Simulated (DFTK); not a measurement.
# Cr (Im-3m) in DFTK: reference runs

Aim: a first look at Cr with PBE, on the cell as given.

Program: DFTK 0.8.2. These are calculated values, not measurements. Logs are shortened: lines on timing, memory, paths and dates and some standing lists are left out, and cuts for length are marked.

## (1) The structure

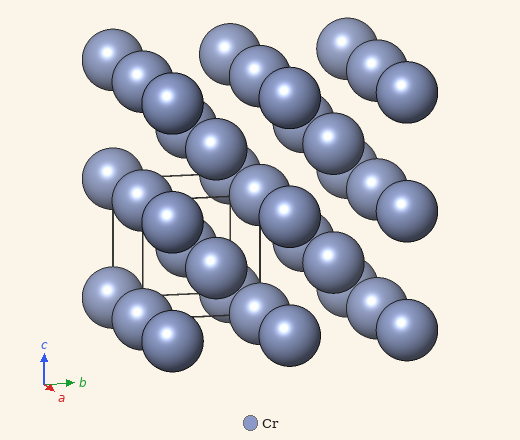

The structure, seen slightly off an axis (chromium light blue).

## (2) Single point, PBE, collinear spin, ferromagnetic start

run.jl

```julia
using DFTK
using PseudoPotentialData
using Unitful, UnitfulAtomic
using LinearAlgebra, Printf
include("save.jl")
disable_threading()

# lattice vectors are the columns
lattice = austrip(1u"Å") * [ -1.4844496776   1.4844496776   1.4844496776;
             1.4844496776  -1.4844496776   1.4844496776;
             1.4844496776   1.4844496776  -1.4844496776]
symbols   = [:Cr]
positions = [[0.0, 0.0, 0.0]]
pseudopotentials = PseudoFamily("dojo.nc.sr.pbe.v0_4_1.standard.upf")
elements = Dict(s => ElementPsp(s, pseudopotentials) for s in unique(symbols))
atoms    = [elements[s] for s in symbols]
magnetic_moments = [3.0]

build_model(lattice, positions; symmetries=true) =
    model_DFT(lattice, atoms, positions;
              functionals=PBE(),
              magnetic_moments,
              spin_polarization=:collinear,
              temperature=austrip(0.05u"eV"),
              smearing=Smearing.FermiDirac(),
              symmetries)
Ecut  = 47.0  # hartree
kgrid = [12, 12, 12]
tol   = 1e-6
to_GPa = ustrip(uconvert(u"GPa", 1u"hartree/bohr^3"))

model = build_model(lattice, positions)
basis = PlaneWaveBasis(model; Ecut, kgrid)
display(basis)
scfres = self_consistent_field(basis;
                               tol,
                               ρ=guess_density(basis, magnetic_moments),
                               nbandsalg=AdaptiveBands(model; n_bands_converge=13))
display(scfres.energies)
@printf "Fermi level: %.6f eV\n" ustrip(auconvert(u"eV", something(scfres.εF, NaN)))
forces = compute_forces_cart(scfres)
println("Forces (eV/Å)")
for (s, f) in zip(symbols, forces)
    @printf "%-3s %12.6f %12.6f %12.6f\n" s ustrip.(auconvert.(u"eV/Å", f))...
end
stress = compute_stresses_cart(scfres)
println("Stress (GPa)")
display(round.(stress * to_GPa; digits=4))
@printf "Total moment: %.4f μB\n" sum(spin_density(scfres.ρ)) * scfres.basis.dvol
println("Levels at the first k-point (eV): ", round.(ustrip.(auconvert.(u"eV", scfres.eigenvalues[1][1:scfres.n_bands_converge])); digits=4))
save_scf!(scfres; forces, stress)
```

Potentials or basis: dojo.nc.sr.pbe.v0_4_1.standard.upf (PBE).

On the command line:

```console
> julia --threads=1 run.jl  # save.jl only writes the numbers to a file and isn't shown; printed stress counts tension as positive; times include loading and compiling
```

What it wrote:

```text
PlaneWaveBasis discretization:

    Ecut                 : 47.0 Ha
    fft_size             : (32, 32, 32), 32768 total points
    kgrid                : MonkhorstPack([12, 12, 12])
    num.   red. kpoints  : 1728
    num. irred. kpoints  : 72

    Discretized Model(gga_x_pbe+gga_c_pbe, 3D):
        lattice (in Bohr)    : [-2.8052   , 2.8052    , 2.8052    ]
                               [2.8052    , -2.8052   , 2.8052    ]
                               [2.8052    , 2.8052    , -2.8052   ]
        unit cell volume     : 88.298 Bohr³

        atoms                : Cr
        pseudopot. family    : PseudoFamily("dojo.nc.sr.pbe.v0_4_1.standard.upf")

        num. electrons       : 14
        spin polarization    : collinear
        temperature          : 0.0018375 Ha
        smearing             : DFTK.Smearing.FermiDirac()

        terms                : Kinetic()
                               AtomicLocal()
                               AtomicNonlocal()
                               Ewald(nothing)
                               PspCorrection()
                               Hartree()
                               Xc(gga_x_pbe, gga_c_pbe)
                               Entropy()
n     Energy            log10(ΔE)   log10(Δρ)   Magnet   |Magn|   Diag   Δtime
---   ---------------   ---------   ---------   ------   ------   ----   ------
  1   -88.85047860105                   -0.33    0.983    0.999    4.5    8.93s
  2   -88.94150399026       -1.04       -0.58    0.461    0.498    1.8    4.59s
  3   -88.99667683158       -1.26       -1.32   -0.025    0.043    3.0    6.59s
  4   -88.99620420140   +   -3.33       -1.46    0.030    0.042    1.0    3.58s
  5   -88.99719581377       -3.00       -1.91   -0.010    0.010    1.5    3.86s
  6   -88.99720882048       -4.89       -2.33    0.002    0.002    1.0    3.49s
  7   -88.99721294708       -5.38       -2.60    0.001    0.001    1.8    4.15s
  8   -88.99721595403       -5.52       -3.18   -0.000    0.000    1.5    4.01s
  9   -88.99721618039       -6.65       -3.59   -0.000    0.000    2.0    4.38s
 10   -88.99721619337       -7.89       -4.35    0.000    0.000    1.1    3.60s
 11   -88.99721619453       -8.94       -5.10   -0.000    0.000    2.3    4.58s
 12   -88.99721619466       -9.86       -5.51    0.000    0.000    2.0    5.04s
 13   -88.99721619468      -10.86       -5.98    0.000    0.000    1.5    4.00s
 14   -88.99721619468   +  -11.75       -6.59    0.000    0.000    1.9    4.10s
Energy breakdown (in Ha):
    Kinetic             38.2465775
    AtomicLocal         -66.0691943
    AtomicNonlocal      -6.3076904
    Ewald               -63.5684539
    PspCorrection       2.7264068
    Hartree             19.1019977
    Xc                  -13.1266263
    Entropy             -0.0002332

    total               -88.997216194676
Fermi level: 11.636426 eV
Forces (eV/Å)
Cr     -0.000000    -0.000000     0.000000
Stress (GPa)
3×3 StaticArraysCore.SMatrix{3, 3, Float64, 9} with indices SOneTo(3)×SOneTo(3):
 24.8821   0.0     -0.0
 -0.0     24.8821   0.0
  0.0      0.0     24.8821
Total moment: 0.0000 μB
Levels at the first k-point (eV): [-60.2401, -31.1949, -31.1949, -31.1949, 4.2066, 10.9343, 10.9343, 10.9343, 12.6936, 12.6936, 32.9976, 32.9976, 32.9976]
```

Run time: 2.2 min. Hardware: 1 thread of Intel Xeon Platinum 8375C at 2.90GHz (Ice Lake), shared host; peak memory 1.8 GiB.

Results:

- Free energy: -2421.7376 eV
- Pressure: -24.9 GPa
- Band gap on the k mesh: none (metal or under the smearing width)
- Net moment: 0.00 μB per cell
- Absolute moment: 0.00 μB per cell

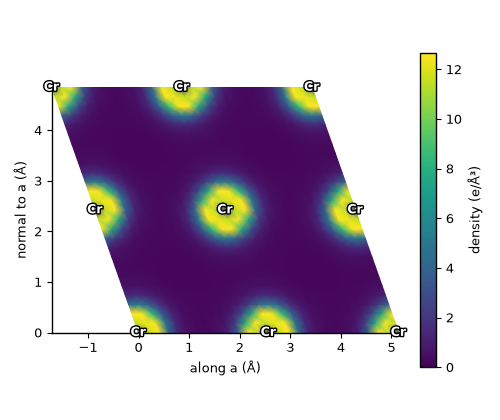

Electron density as the program wrote it (valence pseudo-density) in the ac plane at y = 0.000 (fractional), which holds Cr.

Caveat: the starting moments collapsed, and a magnetic state may lie lower; so large a pressure means that the cell lies far from this level's equilibrium, or that cutoff or potentials fall short.
